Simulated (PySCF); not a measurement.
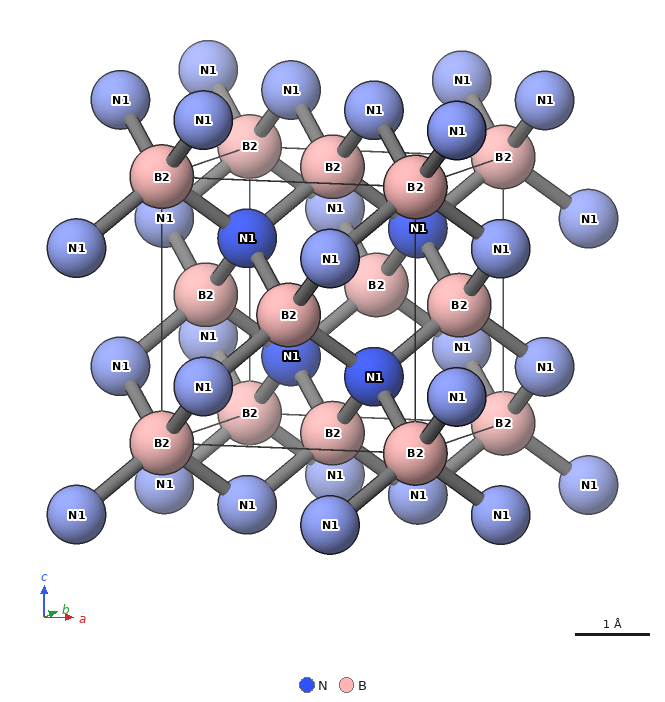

The input geometry (ball-and-stick view of the cell 4 times as large as that of the calculation, set on its symmetry axes, seen slightly off an axis; neighbours outside the cell are drawn fainter; atoms are numbered from 1 in the order of the input).

# Charges calculation of BN

System: BN (F-43m, 2 atoms in the cell).
Method: Kohn-Sham DFT of a periodic cell in Gaussian orbitals, r2SCAN, pob-tzvp-rev2 (all-electron), no spin polarisation (PySCF 2.14.0).

The structure derives from a Materials Project entry.

### Input
```python
import json
import numpy as np
from pyscf.pbc import gto, scf, dft, df

cell = gto.Cell()
cell.basis = 'pob-tzvp-rev2'
cell.fromfile('BN.xyz')
cell.exp_to_discard = 0.1
cell.precision = 1e-08
cell.max_memory = 5040  # MB
cell.verbose = 4
cell.build()

res = {}
kpts = cell.make_kpts([2, 2, 2])
mf = dft.KRKS(cell, kpts, xc='r2scan')
mf = mf.density_fit()
mf.with_df._cderi = 'cderi.h5'  # three-centre integrals saved by an earlier run on this cell, basis and mesh
mf.conv_tol = 1e-07
mf.max_cycle = 60

mf.kernel()
res.update(converged=bool(mf.converged), e_tot=mf.e_tot, nelec=cell.nelectron, nao=cell.nao, mesh=list(map(int, cell.mesh)), a=cell.lattice_vectors().tolist(), coords=cell.atom_coords().tolist(),
           mo_energy=[np.real(x).tolist() for x in mf.mo_energy], mo_occ=[np.real(x).tolist() for x in mf.mo_occ])
res.update(kpts=cell.get_scaled_kpts(kpts).tolist())
res['parts'] = {k: float(np.real(v)) for k, v in mf.scf_summary.items() if np.isscalar(v)}
json.dump(res, open('results.json', 'w'))
if not mf.converged:
    raise SystemExit('SCF not converged')

print('levels (eV)')
for i, kp in enumerate(res['kpts'][:40]):
    print('k %7.4f %7.4f %7.4f  ' % tuple(kp), ' '.join('%.3f' % (x * 27.211386) for x in res['mo_energy'][i][:11]))

# Mulliken populations
dm, s = np.asarray(mf.make_rdm1()), np.asarray(mf.get_ovlp())
sites = cell.aoslice_by_atom()[:, 2:]
tot = np.einsum('kij,kji->i', dm, s).real / len(kpts)
res['mulliken'] = [cell.atom_charge(i) - tot[a0:a1].sum() for i, (a0, a1) in enumerate(sites)]
print('Mulliken charges', np.round(res['mulliken'], 5))
res['meta_lowdin'] = mf.mulliken_meta()[1].tolist()
res['done'] = True
json.dump(res, open('results.json', 'w'))
```

### File BN.xyz
```
2
Lattice="0.0000000000 1.8130010000 1.8130010000 1.8130010000 0.0000000000 1.8130010000 1.8130010000 1.8130010000 0.0000000000" Properties=species:S:1:pos:R:3 pbc="T T T"
N      0.9065005000      0.9065005000      0.9065005000
B      0.0000000000      0.0000000000      0.0000000000
```

Launch command:
```bash
OMP_NUM_THREADS=4 python -u run.py > log
```

### What the program printed
```
Discarded 0 diffused primitive functions, 0 contracted functions

******** <class 'pyscf.pbc.dft.krks.KRKS'> ********
method = KRKS
initial guess = minao
damping factor = 0
level_shift factor = 0
DIIS = <class 'pyscf.scf.diis.CDIIS'>
diis_start_cycle = 1
diis_space = 8
diis_damp = 0
SCF conv_tol = 1e-07
SCF conv_tol_grad = None
SCF max_cycles = 60
direct_scf = True
direct_scf_tol = 1e-13

******** PBC SCF flags ********
N kpts = 8
Exchange divergence treatment (exxdiv) = ewald
    madelung (= occupied orbital energy shift) = 0.3345564239667311
    Total energy shift due to Ewald probe charge = -1/2 * Nelec*madelung = -2.0073385438
DF object = <pyscf.pbc.df.df.GDF object>
XC functionals = r2scan
small_rho_cutoff = 0
radial grids:
    Treutler-Ahlrichs [JCP 102, 346 (1995); DOI:10.1063/1.469408] (M4) radial grids

becke partition: Becke, JCP 88, 2547 (1988); DOI:10.1063/1.454033
pruning grids: <function nwchem_prune>
grids dens level: 3
symmetrized grids: False
atomic radii adjust function: <function treutler_atomic_radii_adjust>
Set gradient conv threshold to 0.000316228

******** <class 'pyscf.pbc.df.rsdf_builder._RSNucBuilder'> ********
mesh = [9 9 9] (729 PWs)
ke_cutoff = 13.453209543922794
omega = 0.4629879168922588
exclude_d_aux = False
exclude_dd_block = True
j2c_eig_always = False
has_long_range = True
tot grids = 26187
cell vol = 80.4304924  sum(weights) = 80.7987428
nelec by numeric integration = 12.008591187729383
init E= -80.2908009773643
  HOMO = 0.376519952047  LUMO = 0.578263648713  gap/eV = 5.48973
nelec by numeric integration = 12.003822306301942
cycle= 1 E= -79.6082042084315  delta_E= 0.683  |g|= 0.861  |ddm|= 7.83
  HOMO = 0.469911024225  LUMO = 0.606065620217  gap/eV = 3.70496
nelec by numeric integration = 12.004480618941166
cycle= 2 E= -79.5980049744422  delta_E= 0.0102  |g|= 1.03  |ddm|= 1.89
  HOMO = 0.427918089436  LUMO = 0.602390129784  gap/eV = 4.74763
nelec by numeric integration = 12.004188850928674
cycle= 3 E= -79.6238003864452  delta_E= -0.0258  |g|= 0.0585  |ddm|= 0.822
  HOMO = 0.428385460503  LUMO = 0.601951381324  gap/eV = 4.72297
nelec by numeric integration = 12.00418386652522
cycle= 4 E= -79.6238889969398  delta_E= -8.86e-05  |g|= 0.00282  |ddm|= 0.0536
  HOMO = 0.428530775834  LUMO = 0.602031830258  gap/eV = 4.72120
nelec by numeric integration = 12.00418613590599
cycle= 5 E= -79.6238891512196  delta_E= -1.54e-07  |g|= 0.000295  |ddm|= 0.00609
  HOMO = 0.428536216541  LUMO = 0.60203299688  gap/eV = 4.72109
nelec by numeric integration = 12.00418619736223
cycle= 6 E= -79.6238891533051  delta_E= -2.09e-09  |g|= 4.11e-05  |ddm|= 0.000765
  HOMO = 0.428536363668  LUMO = 0.602032862129  gap/eV = 4.72108
nelec by numeric integration = 12.004186198103831
Extra cycle  E= -79.6238891533442  delta_E= -3.92e-11  |g|= 2.16e-05  |ddm|= 0.000195
converged SCF energy = -79.6238891533442
levels (eV)
k  0.0000  0.0000  0.0000   -366.904 -164.720 -9.673 11.661 11.661 11.661 20.888 20.888 20.888 22.523 40.240
k -0.0000 -0.0000  0.5000   -366.906 -164.720 -5.344 0.418 9.601 9.602 22.152 22.858 22.858 28.619 37.612
k  0.0000  0.5000 -0.0000   -366.906 -164.720 -5.344 0.418 9.601 9.602 22.152 22.858 22.858 28.619 37.612
k  0.0000  0.5000  0.5000   -366.904 -164.720 -3.909 2.206 6.477 6.477 16.382 21.103 30.669 30.669 33.667
k  0.5000  0.0000  0.0000   -366.906 -164.720 -5.344 0.418 9.601 9.602 22.152 22.858 22.858 28.619 37.612
k  0.5000  0.0000  0.5000   -366.904 -164.720 -3.909 2.206 6.477 6.477 16.382 21.103 30.669 30.669 33.667
k  0.5000  0.5000  0.0000   -366.904 -164.720 -3.909 2.206 6.477 6.477 16.382 21.103 30.669 30.669 33.667
k  0.5000  0.5000  0.5000   -366.906 -164.720 -5.344 0.418 9.602 9.602 22.152 22.858 22.858 28.620 37.612
Mulliken charges [-1.24743  1.24743]
 ** Mulliken pop on meta-lowdin orthogonal AOs **
 ** Mulliken pop  **
pop of  0 N 1s            1.99991
pop of  0 N 2s            1.16222
pop of  0 N 3s            0.00026
pop of  0 N 4s            0.00001
pop of  0 N 2px           1.35844
pop of  0 N 2py           1.35844
pop of  0 N 2pz           1.35844
pop of  0 N 3px           0.00089
pop of  0 N 3py           0.00089
pop of  0 N 3pz           0.00089
pop of  0 N 4px           0.00185
pop of  0 N 4py           0.00185
pop of  0 N 4pz           0.00185
pop of  0 N 3dxy          0.00060
pop of  0 N 3dyz          0.00060
pop of  0 N 3dz^2         0.00116
pop of  0 N 3dxz          0.00060
pop of  0 N 3dx2-y2       0.00116
pop of  1 B 1s            1.99968
pop of  1 B 2s            0.74278
pop of  1 B 3s            0.00190
pop of  1 B 4s            0.00001
pop of  1 B 2px           0.65935
pop of  1 B 2py           0.65935
pop of  1 B 2pz           0.65935
pop of  1 B 3px           0.00492
pop of  1 B 3py           0.00492
pop of  1 B 3pz           0.00492
pop of  1 B 4px           0.00041
pop of  1 B 4py           0.00041
pop of  1 B 4pz           0.00041
pop of  1 B 3dxy          0.00331
pop of  1 B 3dyz          0.00331
pop of  1 B 3dz^2         0.00081
pop of  1 B 3dxz          0.00331
pop of  1 B 3dx2-y2       0.00081
 ** Mulliken atomic charges  **
charge of    0N =     -0.25007
charge of    1B =      0.25007
```

### Results in brief

- outcome: converged
- space group (tolerance 0.01 Å): F-43m (216)
- electrons in bands: 12
- free energy: −2166.6764 eV
- total energy: −2166.6764 eV
- Fermi energy: 11.661 eV
- gap on the k-point mesh: 4.72 eV
- hardware: 4 threads of Intel Xeon @ 2.50GHz (Skylake/Cascade Lake), 189 GiB of memory available, shared host
- wall time: 21 s (CPU time 63 s)
- peak memory: 0.68 GiB

### Notes

Points of doubt noted for this run: coarse mesh. The k-point mesh may be coarse for a cell of this size, so the results may not be converged.
